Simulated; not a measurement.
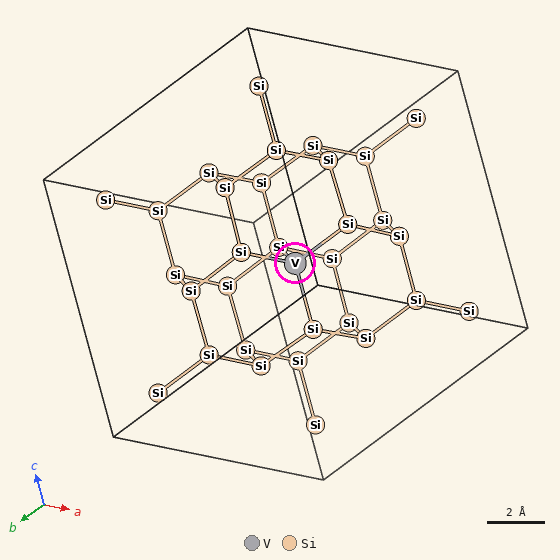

The crystal in a ball-and-stick representation, seen from a general direction. The frame is the supercell; atoms at its boundary are shown with their periodic copies. The host is Si, in a cell of 32 sites, and the cell carries a charge of +1. A ring marks the defect's site.

> What defect is present?

Vanadium on a silicon site (a substitutional impurity). It is bonded to four Si in a tetrahedral arrangement at about 2.4 Å.

Theory: DFT PBEsol, scalar-relativistic, plane waves, PAW. Numerical settings: a 420 eV plane-wave basis, a 2×2×2 grid in reciprocal space, Gaussian smearing of 0.02 eV, collinear spins.

> Does the defective cell carry a moment?

No net moment in this solution.

The atoms were relaxed in the host's cell with DFT PBEsol, scalar-relativistic, plane waves, PAW.

Cost: the PBEsol relaxation behind this (32 atoms in its input) took 20 s of wall time on 8 threads of AMD EPYC 7B13 (Zen 3), with a peak memory of 1.7 GiB. The machine was shared with other jobs. The program was a development build.
